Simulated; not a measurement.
# SrCd (Pm-3m): a series of runs

The runs below take SrCd through single point, with PBE, PBEsol.

Program: an electronic-structure code. These are calculated values, not measurements. Logs are shortened: lines on timing, memory, paths and dates and some standing lists are left out, and cuts for length are marked.

## 1. The structure

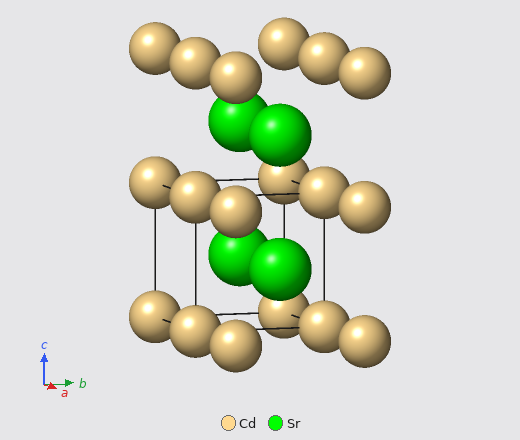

The structure, seen slightly off an axis (cadmium orange, strontium green).

## 2. Single point, PBE

input.yaml

```yaml
crystal:
  lattice:
    - [4.003, 0.0, 0.0]
    - [0.0, 4.003, 0.0]
    - [0.0, 0.0, 4.003]
  atoms:
    - { symbol: Cd, position: [0.0, 0.0, 0.0] }
    - { symbol: Sr, position: [0.5, 0.5, 0.5] }
kpoints:
  mp_grid: { grid: [7, 7, 7] }
scf:
  occupations: { method: gaussian, width: 0.1 }
hamiltonian:
  xc: pbe
  pseudopotentials: { kind: all_electron, lapw: { basis_error: 0.001 } }
output:
  forces: true
  stress: true
  eigenvalues: true
```

Potentials or basis: all-electron LAPW, scalar-relativistic.

Command:

```bash
$ dft run input.yaml --threads 1 --pin off --max-ram 3072MiB --backend cpu --events-out ev --progress --plain --runs-dir out
```

The log of the run:

```text
Warning: RAYON_NUM_THREADS=1 ignored (pool sized by the plan → 1); use --threads N
LAPW: plane waves up to 5.991 Å⁻¹, error target 1.0e-3 eV per atom; small_component_spin mean_spin; Sr in spheres of 1.648 Å, 26 of its electrons in bands, Dirac shells []; Cd in spheres of 1.819 Å, 20 of its electrons in bands, Dirac shells [] (how accurate: hamiltonian.pseudopotentials.lapw.basis_error, Limitations)
Engine: dft, aarch64-unknown-linux-gnu
Pseudopotentials: kind: all_electron
Pseudopotential: Cd, LAPW, valence charge 20, lapw/all_electron/scalar/gaussian/Cd, Koelling and Harmon's equation, gaussian nucleus
Pseudopotential: Sr, LAPW, valence charge 26, lapw/all_electron/scalar/gaussian/Sr, Koelling and Harmon's equation, gaussian nucleus
Functional definition: PBE
  parameter kappa = 0.804
  parameter beta = 0.06672455060314922
  exchange = pbe_x(kappa = kappa, mu = beta*pi^2/3)
  correlation = pbe_c(beta = beta)
Crystal: 2 atoms, lattice volume = 64.144 Å³
Basis set: ecut = 136.76460361907053 eV, 251 PW (Γ), exchange–correlation at level 2
Bands: 28, of which v1, the nominal top of the filled ones, is band 23 counted from 1 (22 counted from 0)
Symmetry: 48 space group operations
Space group: Pm-3m (ITA 221), of the structure as read, at distance tolerance 4.0e-5 Å
k-points: 20 of 343
Non-local potential: Cd, projectors of the file, none
Non-local potential: Sr, projectors of the file, none
Initial density: superposition of atomic densities (chi_scale 0.1, normalization cell, long waves kept (reshape's long-wave potential 0.00 eV rms))
Initial wavefunctions: plane waves of lowest kinetic energy (no species holds an atomic orbital)
Functional: x = pbe(κ = 0.804, μ = 0.2195149727645171), c = pbe(β = 0.06672455060314922)
iter 1 solved again at ethr=3.82e-5 eV; its pass at ethr=1.00e-1 eV (dr2=1.76e-2 eV) is discarded
SCF iter   1: F=—  HF=-238755.310863 eV  |F-HF|=—  |Δ(HF+E_count)|=         —  Δρ=5.32e-3  dr2=1.75e-2  ethr=3.82e-5  ⟨swp⟩=3.2  Hψ=3641  notcnv=0
preconditioner: auto → Resta (q_TF=auto, 2.581 Å⁻¹)  ε∞=3.7  [insulator: Δε(μ)=0.106 eV  Ē_g=12.583 eV  σ=0.100 eV  W_gap=0.54  n_scr=18 (ndim 8)  ℏωp=20.7 eV  f_vac=0.000  D(μ)=1.47/eV (n_scr^D=6)  ε∞_Penn≈3.7]
SCF iter   2: F=—  HF=-238755.205813 eV  |F-HF|=—  |Δ(HF+E_count)|=   1.05e-1  Δρ=3.13e-3  dr2=1.17e-2  ethr=3.81e-5  ⟨swp⟩=3.0  Hψ=1936  notcnv=0
SCF iter   3: F=—  HF=-238755.186057 eV  |F-HF|=—  |Δ(HF+E_count)|=   1.98e-2  Δρ=2.44e-3  dr2=5.94e-3  ethr=2.55e-5  ⟨swp⟩=2.0  Hψ=1740  notcnv=0
SCF iter   4: F=—  HF=-238755.188799 eV  |F-HF|=—  |Δ(HF+E_count)|=   2.74e-3  Δρ=1.15e-3  dr2=1.88e-3  ethr=1.29e-5  ⟨swp⟩=2.0  Hψ=1741  notcnv=0
iter 5 solved again at ethr=7.14e-8 eV; its pass at ethr=4.08e-6 eV (dr2=3.28e-5 eV) is discarded
SCF iter   5: F=—  HF=-238755.189021 eV  |F-HF|=—  |Δ(HF+E_count)|=   2.21e-4  Δρ=1.31e-4  dr2=3.28e-5  ethr=7.14e-8  ⟨swp⟩=2.0  Hψ=2880  notcnv=0
SCF iter   6: F=—  HF=-238755.189001 eV  |F-HF|=—  |Δ(HF+E_count)|=   1.97e-5  Δρ=3.41e-5  dr2=8.23e-7  ethr=7.14e-8  ⟨swp⟩=2.6  Hψ=1753  notcnv=0
SCF iter   7: F=—  HF=-238755.188996 eV  |F-HF|=—  |Δ(HF+E_count)|=   4.69e-6  Δρ=1.36e-5  dr2=1.92e-7  ethr=1.79e-9  ⟨swp⟩=2.6  Hψ=1753  notcnv=0
SCF iter   8: F=-238755.188996 eV  HF=-238755.188996 eV  |F-HF|=4.02e-9  |Δ(HF+E_count)|=   3.09e-7  Δρ=7.42e-6  dr2=7.27e-8  ethr=4.17e-10  ⟨swp⟩=2.0  Hψ=1740  notcnv=0
SCF 1 converged in 8 iterations: F = -238755.188996 eV  dr2 = 7.27e-8
SCF converged after 8 iterations
Free energy (F): -238755.188996 eV
Harris-Foulkes:  -238755.188996 eV  (|F-HF|=4.02e-9)
Internal energy: -238755.181934 eV  (E = F + TS)
E sigma→0 (E₀):  -238755.185465 eV
Entropy (-TS):   -0.007062 eV (-3.531 meV/atom)
Fermi energy:    10.347785 eV
--- Per-component energies (eV) ---
  E_band       = -3114.198658
  E_kinetic    = 248565.436342
  E_xc         = -7072.452938
  E_electrostatic = -480248.165338  (all electrons and nuclei)
  E_smearing   = -0.007062  (= −TS)
  E_closure    = 0.000000  (closes the sum)
  E_atoms      = -238752.187135  (free atoms, spherical and without spin; not in F)
  Σ components = -238755.188996   (vs F -238755.188996, Δ=0.00e0)
  Basis errors (estimates in eV, not in F): energy 2.6e-4 per atom: plane waves 2.4e-4 (1.2e-4 summed), levels above the bands 0.0e0, relativity 4.4e-8, radial functions 2.4e-5, core shells 6.3e-8; eigenvalues (radial functions only) 2.1e-6; not estimated: angular momenta, meshes, grids; target (lapw.basis_error) 1.0e-3; muffin-tin radii Sr 1.648 Å, Cd 1.819 Å
--- Forces (eV/Å), atoms counted from 1 ---
  atom   1  Cd    -0.00000000     0.00000000     0.00000000
  atom   2  Sr     0.00000000    -0.00000000     0.00000000
  max |Σ_I F_I| component: 4.11e-31 eV/Å
--- Stress (GPa, compression-positive) ---
        1.602135      -0.000000       0.000000
       -0.000000       1.602135       0.000000
        0.000000       0.000000       1.602135
  P = ⅓ Tr σ = 1.6021 GPa (16.021 kbar)
--- Band table (eV; the first three rows and the last of 20) ---
  k-point 0: bands = ["-240.3733", "-240.3733", "-240.3733", "-112.3173", "-112.3173", "-112.3156", "-112.3156", "-112.3156", "-92.3066", "-53.3458", "-53.3458", "-53.3458", "-25.3795", "-7.3243", "-7.3243", "-7.3243", "1.7276", "1.7276", "1.8779", "1.8779", "1.8779", "4.5786", "11.7273", "11.7273", "14.3882", "14.3882", "14.3882", "15.6162"]
  k-point 1: bands = ["-240.3733", "-240.3733", "-240.3733", "-112.3173", "-112.3173", "-112.3156", "-112.3156", "-112.3156", "-92.3066", "-53.3458", "-53.3457", "-53.3457", "-25.3772", "-7.3689", "-7.3211", "-7.3211", "1.7327", "1.7601", "1.8719", "1.8719", "1.8801", "4.8162", "11.3042", "11.7910", "13.8099", "13.8099", "14.0524", "15.6228"]
  k-point 2: bands = ["-240.3733", "-240.3733", "-240.3733", "-112.3173", "-112.3173", "-112.3156", "-112.3156", "-112.3156", "-92.3066", "-53.3460", "-53.3457", "-53.3457", "-25.3721", "-7.4669", "-7.3138", "-7.3138", "1.7442", "1.8327", "1.8586", "1.8586", "1.8851", "5.4963", "9.8943", "11.9494", "13.0981", "13.0981", "14.6582", "15.6378"]
  k-point 19: bands = ["-240.3733", "-240.3733", "-240.3733", "-112.3173", "-112.3173", "-112.3156", "-112.3156", "-112.3156", "-92.3066", "-53.3461", "-53.3461", "-53.3461", "-25.3461", "-7.4840", "-7.4835", "-7.4835", "1.7890", "1.8008", "1.8008", "1.9951", "1.9951", "8.5302", "9.7441", "9.7441", "10.9315", "14.3436", "14.6155", "14.6155"]
```

Wall time 4.5 s (1 thread of Arm Neoverse V2, shared host); peak memory 0.26 GiB.

What came out:

```yaml
Free_energy: -238755.1890 eV
Pressure: 1.6 GPa
Band_gap_on_the_k_mesh: none (metal or under the smearing width)
```

Levels at points of the mesh, in eV from the Fermi level:
```
           k point  band 20  band 21  band 22  band 23  band 24  band 25  band 26  band 27
(0.00, 0.00, 0.00)    -8.47    -8.47    -5.77     1.38     1.38     4.04     4.04     4.04
```

## 3. Single point, PBEsol

input.yaml, as its differences from that of step 2:

```diff
@@ -13,3 +13,3 @@
 hamiltonian:
-  xc: pbe
+  xc: pbesol
   pseudopotentials: { kind: all_electron, lapw: { basis_error: 0.001 } }
```

Potentials or basis: all-electron LAPW, scalar-relativistic.

Command:

```bash
$ dft run input.yaml --threads 1 --pin off --max-ram 3072MiB --backend cpu --events-out ev --progress --plain --runs-dir out
```

Wall time 4.6 s (1 thread of Arm Neoverse V2, shared host); peak memory 0.26 GiB.

The run converged. Its results:

```yaml
Free_energy: -238632.7984 eV
Pressure: -0.3 GPa
Band_gap_on_the_k_mesh: none (metal or under the smearing width)
```

Levels at points of the mesh, in eV from the Fermi level:
```
           k point  band 19  band 20  band 21  band 22  band 23  band 24  band 25  band 26  band 27  band 28
(0.00, 0.00, 0.00)    -8.41    -8.41    -8.41    -5.78     1.39     1.39     4.03     4.03     4.03     5.30
```

## 4. For comparison

An earlier run on the cell as given: functional PBE; potentials or basis all-electron LAPW, scalar-relativistic; cutoff 137 eV (chosen from the basis error); basis error allowed 0.001 eV/atom; k mesh 7 × 7 × 7; occupations fermi-dirac, width 0.05 eV; no spin polarisation.

* Pressure: 1.6 GPa
* Band gap on the k mesh: none (metal or under the smearing width)

## 5. Overview

| level | smearing | gap on the mesh (eV) | pressure (GPa) |
| --- | --- | --- | --- |
| PBE | gaussian 0.1 eV | none | 1.6 |
| PBEsol | gaussian 0.1 eV | none | -0.3 |
| PBE | fermi-dirac 0.05 eV | none | 1.6 |

Alike in all rows: task single point; potentials or basis all-electron LAPW, scalar-relativistic; no spin polarisation; cell as given; k mesh 7 × 7 × 7; cutoff (eV) 137; basis error allowed 0.001 eV/atom.

Every run on the cell as given and a fine mesh finds a metal. The pressure there spans -0.3 GPa (PBEsol) to 1.6 GPa (PBE); a positive pressure means that this level wants a larger cell, a negative one a smaller.

Compare energies only between runs with the same functional and basis.
